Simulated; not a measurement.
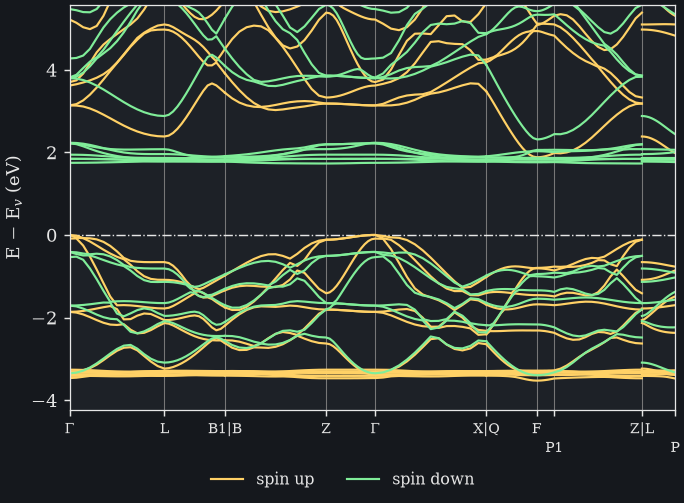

Band structure. Energies are counted from the top of the valence band.

Q: Which system does the plot belong to?
A. FePt, space group P4/mmm, 2 atoms in the cell (a = 2.724 Å, c = 3.720 Å (tetragonal axes)); PBEsol
B. PbS, space group R3m (No. 160), 2 atoms in the primitive cell (a = 4.225 Å, c = 10.356 Å (hexagonal axes)); PBE0
C. zincblende ZnSe, space group F-43m (No. 216), 2 atoms in the primitive cell (cubic a = 5.668 Å); r2SCANh
D. NaGdS2, space group R-3m (No. 166), 4 atoms in the primitive cell (a = 4.014 Å, c = 19.878 Å (hexagonal axes)); PBEsol

A: D. The bands leave a gap. The gap along this path is 1.73 eV and indirect, from the valence-band top at Γ to the conduction-band bottom at Z; the smallest direct gap within one spin is 2.16 eV, at Γ. The top filled level has spin up and the bottom empty one spin down. A rhombohedral lattice: the path Γ–L–B1|B–Z–Γ–X|Q–F–P1–Z|L–P runs through the special points of its Brillouin zone.

PBEsol, built-in PAW, collinear spin, ferromagnetic start, no spin-orbit coupling, 8×8×8 k mesh, 420 eV cutoff.

The run ends ferromagnetic, with 7.00 μB a cell. A cell with one magnetic atom can't hold antiferromagnetic order, which such compounds often take. Spin-orbit coupling is left out, which matters for Gd. The PAW data sets were made with another functional. Semilocal functionals put the empty 4f levels of Gd too low. LDA, GGA and most meta-GGA functionals understate gaps. In reduced coordinates of the cell that was run, L is (0.5, 0, 0), B1 is (0.5, 0.187, −0.187), B is (0.813, 0.5, 0.187), Z is (0.5, 0.5, 0.5), X is (0.344, 0, −0.344), Q is (0.656, 0.344, 0), F is (0.5, 0.5, 0), P1 is (0.656, 0.656, 0.187) and P is (0.813, 0.344, 0.344).

Wall-clock times: PBEsol band structure (2 runs, 2 to 4 atoms), 5.8 to 43 s each on 2 threads; PBE0 band structure (2 atoms), 65 s on one NVIDIA H100 GPU, with 2 threads; r2SCANh band structure (2 atoms), 3.6 min on 2 threads. They ran on 2 threads of various AMD EPYC, Arm Neoverse and Intel Xeon processors, plus one NVIDIA H100 GPU for one of the runs. The times give a sense of scale, and aren't a controlled comparison. The hosts were shared, so the times are rough. The program was a development build.
